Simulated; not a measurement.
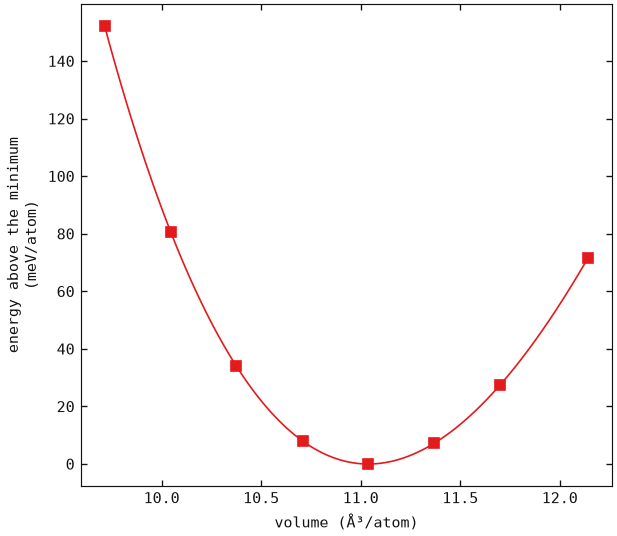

The figure shows the energy above the minimum against volume for HfO₂, space group Fm-3m (No. 225).

Cell as given: a = 3.605 Å, b = 3.605 Å, c = 3.605 Å, α = 60.00°, β = 60.00°, γ = 60.00°; 3 atoms.

Calculation: third-order Birch-Murnaghan fit to density functional energies at scaled volumes of the given relaxed cell, shape and atoms relaxed at each volume (as far as symmetry leaves them free); energies count from the fitted minimum; plane waves with PAW datasets, Γ-centred k mesh. Level: PBE, no spin polarisation.

```json
{"setting": "wave cutoff", "value": "420 eV"}
{"setting": "k mesh", "value": "8×8×8"}
{"setting": "occupations", "value": "Gaussian"}
{"setting": "smearing width", "value": "0.02 eV"}
```

Q: How stiff is the solid, and where is its volume at rest?

A: A third-order Birch–Murnaghan fit gives V0 = 11.04 Å³/atom, B0 = 246 GPa and B′ = 4.2.

Timing: 8 of the runs behind this (inputs of 3 atoms) needed 0.67 to 1.2 s of wall time each (median 0.77 s), on 1 to 4 threads of AMD EPYC 9R45 (Zen 5) or Intel Xeon 6975P-C (Granite Rapids). The hosts were shared, so the times are rough. The program was a development build.
